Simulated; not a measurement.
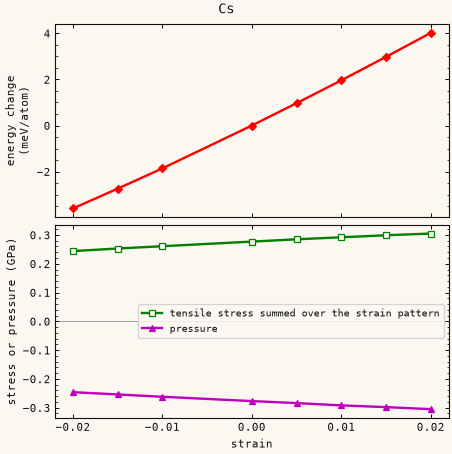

The figure shows the energy change, tensile stress summed over the strain pattern and pressure against strain for Cs, space group Im-3m (No. 229).

Structure:
```xyz
1
Lattice="-3.0225 3.0225 3.0225 3.0225 -3.0225 3.0225 3.0225 3.0225 -3.0225" Properties=species:S:1:pos:R:3 pbc="T T T"
Cs    0.0000    0.0000    0.0000
```

Computed with an electronic-structure code: homogeneous strain of a crystal along one Voigt pattern with engineering shear, fractional coordinates fixed, by plane-wave density functional theory with PAW datasets, free energies less that of the undisturbed cell, pressure positive in compression; scalar-relativistic. Level: LDA, no spin polarisation.

| setting | value |
| --- | --- |
| wave cutoff | 420 eV |
| k mesh | 12×12×12 |
| occupations | Gaussian |
| smearing width | 0.15 eV |
| k shift | (0, 0, 0) (mesh steps) |
| start | as given |
| strain pattern | (0, 1, 0, 0, 0, 0) (xx yy zz yz xz xy with engineering shear) |

Q: Does the undistorted structure sit at the bottom of the curve?

A: No: the energy falls towards negative values, so the start isn't a stationary minimum along this path.

Q: How does the energy change vary with strain?

A: It rises from −3.60 meV/atom at strain −0.020 to 4.02 meV/atom at 0.020.

Note: reference crystal is not relaxed.

The computed values:

```csv
strain,energy change (meV/atom),tensile stress summed over the strain pattern (GPa),pressure (GPa)
-0.020,-3.60,0.244,-0.246
-0.015,-2.74,0.253,-0.254
-0.010,-1.86,0.261,-0.262
0.000,0.00,0.277,-0.277
0.005,0.97,0.285,-0.284
0.010,1.96,0.292,-0.292
0.015,2.98,0.299,-0.298
0.020,4.02,0.305,-0.305
```

Run times: 8 of the runs behind this (LDA single point) took 3.2 to 6.6 s of wall time each (median 5.5 s), on one thread (processor not recorded). Launch command: `dft run input.yaml --threads 1 --pin off --max-ram 1228MiB --backend cpu --events-out ev --progress --plain --runs-dir out`. The program was a development build.
